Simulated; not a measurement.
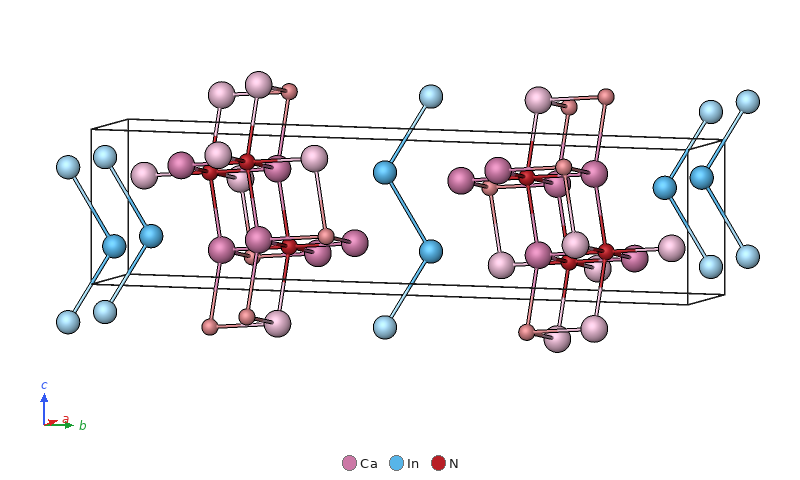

Ball-and-stick drawing of the structure, looking from a general direction. The lines enclose the conventional unit cell; boundary atoms appear with their images. Bonds that leave the box are completed with the atoms at their other ends, in fainter colours.

Characterise what is shown.

- It has the composition Ca2InN.
- It is base-centred orthorhombic, space group Cmcm (No. 63).
- In the cell are 8 Ca, 4 In, 4 N, which makes 4 formula units.
- Each In atom has two In in a bent arrangement around it. N is linked to six Ca in a distorted octahedral arrangement. Ca takes two kinds of site: 4c with four N; 4c with two N in a bent arrangement.

The structure comes from a structure as deposited in the Crystallography Open Database. Earlier steps of the study may have refined or changed the cell and positions. A calculation with the program used it as input.

Cost: the PBE single point behind this (8 atoms in its input) took 90 s of wall time on one thread of Arm Neoverse V1, with a peak memory of 0.7 GiB. The host was shared, so the time is rough. The program was a development build.
